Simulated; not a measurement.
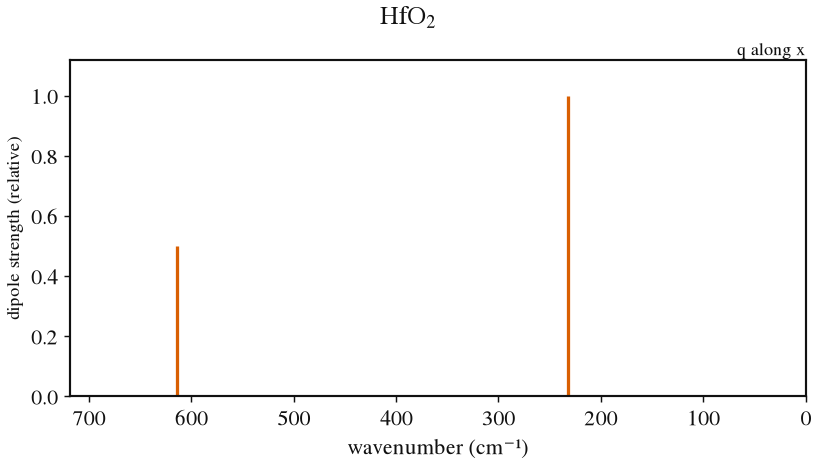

How it was computed, with an electronic-structure code: optical phonons of an insulator on the approach to the zone centre along x, y and z with the field of polar modes, imaginary frequencies are negative; plane waves with PAW datasets. Level: PBE, no spin polarisation.

wave cutoff 420 eV; k mesh 8×8×8; occupations fixed; pressure 4 GPa.

Starting cell:
```xyz
3
Lattice="0.0000 2.5355 2.5355 2.5355 0.0000 2.5355 2.5355 2.5355 0.0000" Properties=species:S:1:pos:R:3 pbc="T T T"
Hf    0.0000    0.0000    0.0000
O     1.2678    1.2678    1.2678
O     3.8033    3.8033    3.8033
```

Polar optical modes, transverse and longitudinal, approaching the zone centre along x for HfO₂, space group Fm-3m (No. 225). The spectrum is scaled to its strongest line.

The transverse (TO, twofold) lines lie at 232.1 and the longitudinal (LO) ones at 614.3 cm⁻¹, the same along x, y and z by the cubic symmetry.

The PBE phonon run behind this took 43 s of wall time on one thread of Arm Neoverse V1, with a peak memory of 0.57 GiB. Command: `dft run input.yaml --threads 1 --pin off --max-ram 3072MiB --backend cpu --events-out ev --progress --plain --runs-dir out`. The host was shared, and the program was a development build.
